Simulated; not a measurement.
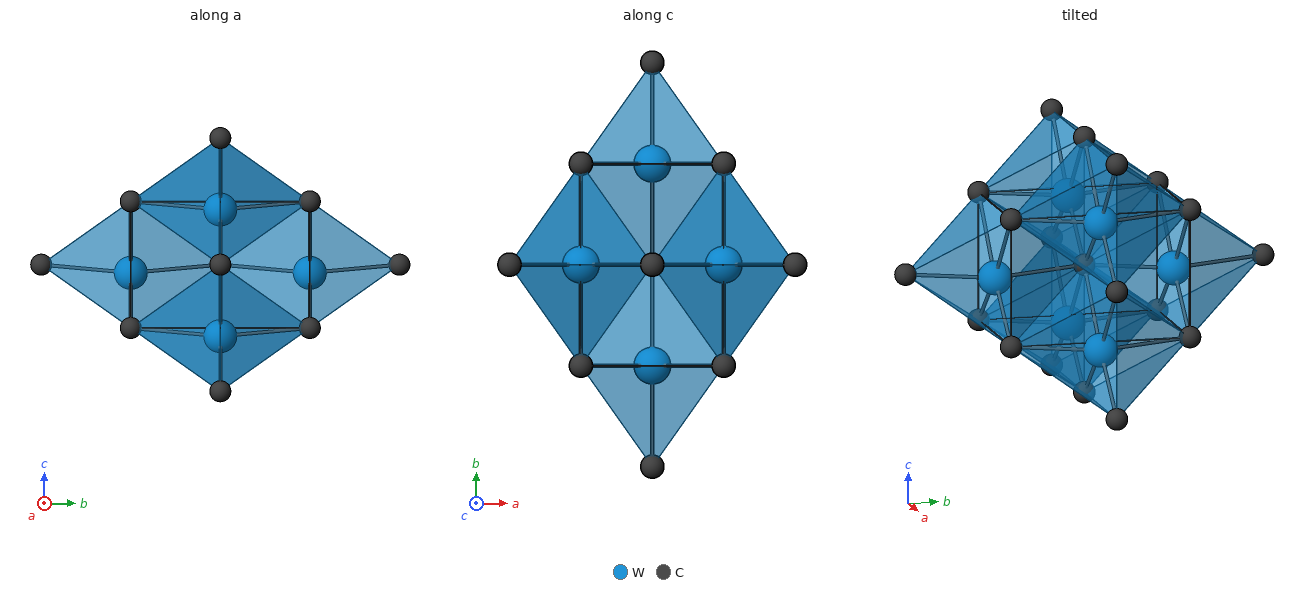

Polyhedral representation of a periodic structure, projected along the a axis, along the c axis and slightly off an axis. The frame is the conventional unit cell; atoms at its boundary are shown with their periodic copies. Some neighbours outside the box are added. Cell: a = 3.101 Å, b = 4.385 Å, c = 3.101 Å, α = 90.00°, β = 90.00°, γ = 90.00°.

- This is WC.
- Space group Imm2 (No. 44), lattice body-centred orthorhombic.
- The cell holds 4 atoms (2 W, 2 C), Z = 2.
- The polyhedra are WC6 octahedra; they share corners and edges.
- Each W has six C in a distorted octahedral arrangement at about 2.1 to 2.3 Å. Each C has six W in a distorted octahedral arrangement at about 2.1 to 2.3 Å. Some metal-metal contacts may not be counted.
- The bonds build a three-dimensional framework.

The model was built from a structure listed in the Materials Project. The cell was then strained or its atoms displaced on purpose. The program was used for an electronic-structure calculation on it.

At this level of theory the cell isn't at rest (force components up to 1.0 eV/Å), so its distances can differ from those at equilibrium, the more so the softer the solid.

The r2SCAN single point behind this (2 atoms in its input) took 51 s on one thread of Intel Xeon at 2.7 GHz, with a peak memory of 0.7 GiB. Command: `dft run input.yaml --threads 1 --pin off --max-ram 2560MiB --backend cpu --events-out ev --progress --plain --runs-dir out`. The host was shared, so the time is rough. The program was a development build.
